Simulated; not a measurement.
System: SiC, space group P6_3mc (No. 186).

Starting cell:
```
CELL_PARAMETERS angstrom
3.09177 0.00000 0.00000
-1.54588 2.67755 0.00000
0.00000 0.00000 5.07402
ATOMIC_POSITIONS crystal
Si 0.33333 0.66667 0.00456
Si 0.66667 0.33333 0.50456
C 0.33333 0.66667 0.38044
C 0.66667 0.33333 0.88044
```

Displacement pattern for amplitude 1 (x, y, z for each atom, in the order of the cell):
```
atom      x      y     z
 Si1   0.71   0.71  0.00
 Si2  -0.71  -0.71  0.00
  C3  -0.65  -0.65  0.00
  C4   0.65   0.65  0.00
```

Computed with an electronic-structure code: a normal mode of the cell frozen into a crystal at growing amplitude, by plane-wave density functional theory with PAW datasets, free energies less that of the undisturbed cell; scalar-relativistic. Level: PBE, no spin polarisation.

wave cutoff 420 eV; k mesh 12×12×6; occupations Gaussian; smearing width 0.05 eV; k shift (0, 0, 0) (mesh steps); start relaxed.

What does the calculation give for the energy change and force along the mode against mode amplitude? The mode amplitude takes the values −0.120, −0.090, −0.060, −0.030, 0.000, 0.030, 0.060, 0.090, 0.105, 0.120 Å.

The energy rises on both sides of the starting structure, which is therefore a minimum along this path. The energy change is 135.1 meV/cell at mode amplitude −0.120 Å and 130.9 meV/cell at 0.120 Å; the lowest computed point is at mode amplitude 0.000 Å (0.0 meV/cell). The force along the mode falls from 2.27 eV/Å at mode amplitude −0.120 Å to −2.17 eV/Å at 0.120 Å, and changes sign near 0.000 Å. The harmonic force constant k (E = k x²/2 near the start) is 18.5 eV/Å². The phonon wavenumber is 257 cm⁻¹.

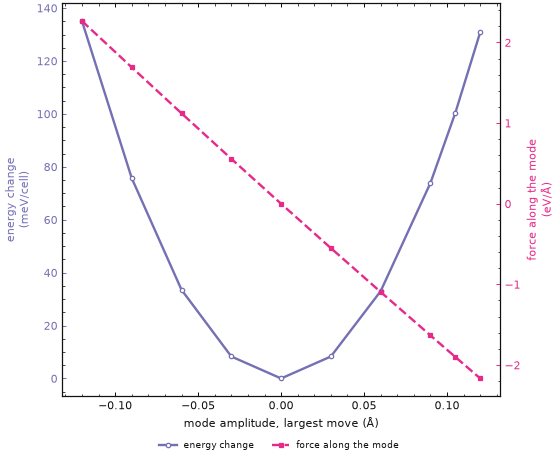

Cost: 10 of the runs behind this (PBE single point; inputs of 4 atoms) took 3.4 to 5.4 s of wall time each (median 3.5 s), on 1 to 2 threads of Intel Xeon 6975P-C (Granite Rapids) or Intel Xeon Platinum 8259CL (Skylake/Cascade Lake). Launch command of the longest: `dft run input.yaml --threads 1 --pin off --max-ram 2560MiB --backend cpu --events-out ev --progress --plain --runs-dir out`. The hosts were shared, so the times are rough. The program was a development build.
